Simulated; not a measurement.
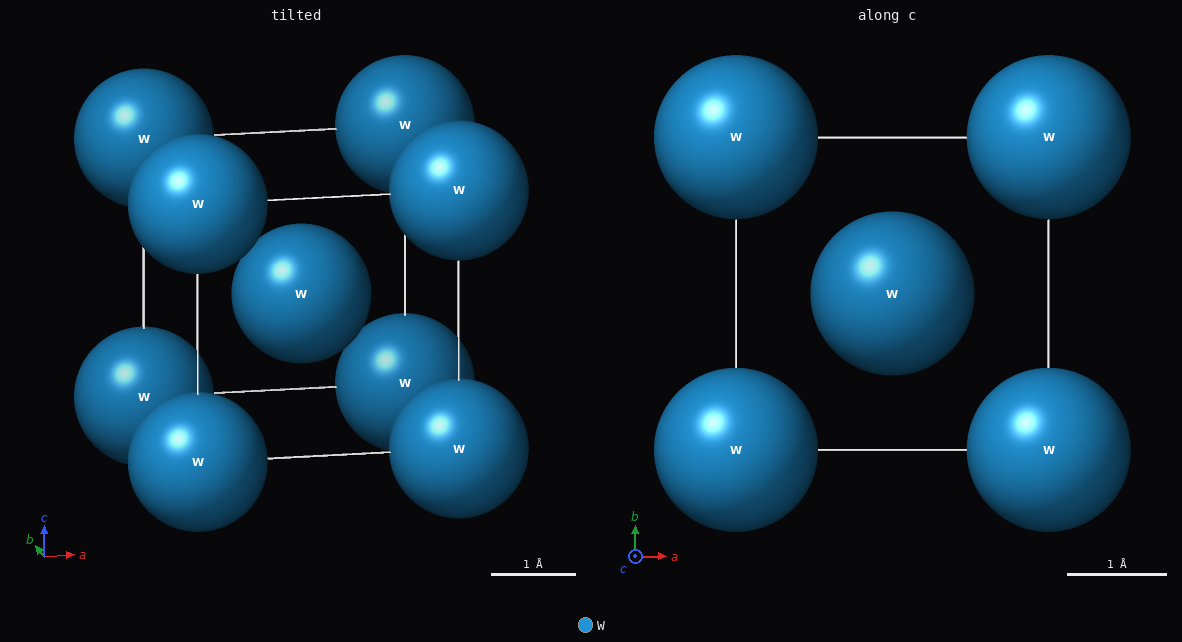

Spheres-only representation of a periodic structure, projected slightly off an axis and along the c axis. One conventional unit cell is framed, with atoms on its boundary repeated.

W, body-centred cubic (W type), space group Im-3m (No. 229), a = 3.184 Å, b = 3.184 Å, c = 3.184 Å, α = 90.00°, β = 90.00°, γ = 90.00°. Its origin is a structure as deposited in the Crystallography Open Database. Earlier steps of the study, as a rule a relaxation of our own, may have changed the cell and positions, so they can lie some per cent off the listed ones. It was run through an electronic-structure code as a DFT input.

This one geometry was computed with an electronic-structure code (DFT, plane waves, PAW) at four levels of theory: PBE with spin-orbit coupling, LDA, r2SCAN and PBE.

> Which level gives the highest pressure at this volume, and what does that say about its equilibrium volume?

Highest: PBE with spin-orbit coupling (0.3 GPa) and PBE (0.0 GPa), which points to the largest equilibrium volume. Lowest, with the smallest volume: LDA (-13.9 GPa). Levels within 0.5 GPa of each other can't be told apart.

> How does the band gap change with the level of theory?

All levels give a metal.

> Collect the results in a table.

| level | cutoff (eV) | k-mesh of the run's cell | gap (eV) | pressure (GPa) |
| --- | --- | --- | --- | --- |
| PBE with spin-orbit coupling | 420 | 18×18×18 | metal | 0.3 |
| LDA | 420 | 18×18×18 | metal | -13.9 |
| r2SCAN | 500 | 18×18×18 | metal | -4.4 |
| PBE | 420 | 18×18×18 | metal | 0.0 |

Gaps are taken on the k-mesh, the band path or extra points of each run.

Wall times: PBE single point with spin-orbit coupling, 7.3 s; PBE single point, 11 s; LDA single point, 11 s; r2SCAN single point, 15 s. They ran on one thread of Intel Xeon 6975P-C (Granite Rapids). Launch command: `dft run input.yaml --threads 1 --pin off --max-ram 2560MiB --backend cpu --events-out ev --progress --plain --runs-dir out`. Each time covers all that its run computed. The hosts were shared, and the program was a development build.
